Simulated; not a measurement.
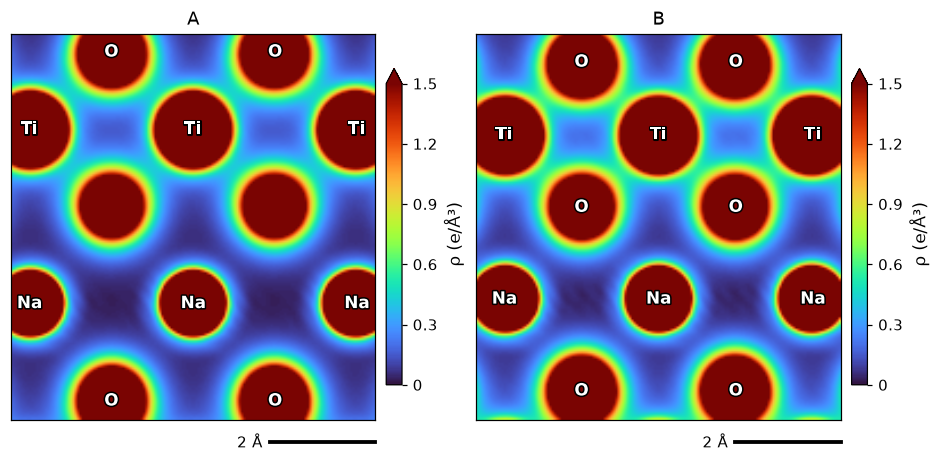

NaTiO2. The valence charge density (pseudo) of two cells that differ in size, on the (011) plane of each (indices in the axes of the calculation cell), at one length scale and on one colour scale; one has 9.8 and the other 11.7 Å³ an atom.

The calculation used an electronic-structure code, DFT PBE, scalar-relativistic, plane waves, PAW.

In a PAW calculation such maps are meaningful between the atoms, not at the nuclei.

The larger cell:

```
Na Ti O
1.0
     3.11045    0.00000    0.00000
    -1.55522    0.89791    5.57333
     1.55522   -2.69373    0.00000
Na Ti O
1 1 2
Direct
  0.00000 0.00000 0.00000
  0.50000 0.50000 0.50000
  0.76380 0.29141 0.76380
  0.23620 0.70859 0.23620
```

The smaller cell: a = 2.931 Å, b = 5.517 Å, c = 2.931 Å, α = 105.40°, β = 60.00°, γ = 105.40°.

> Which is the denser cell? Describe the effect of the change.

Panel B is the smaller cell, by 16 % in volume. From the larger cell to the smaller, Na–O goes from 2.42 to 2.28 Å, and the density at its midpoint from 0.14 to 0.2 e/Å³; Ti–O goes from 2.14 to 2.02 Å, and the density at its midpoint from 0.46 to 0.6 e/Å³; the pressure goes from −11 to 18 GPa.

Time and hardware: of two timed runs behind this (PBE single point; inputs of 4 atoms), the shorter took 25 s of wall time and the longer 27 s, on one thread of Arm Neoverse V2. Launch command: `dft run input.yaml --threads 1 --pin off --max-ram 2560MiB --backend cpu --events-out ev --progress --plain --runs-dir out`. The hosts were shared with other jobs. The program was a development build.
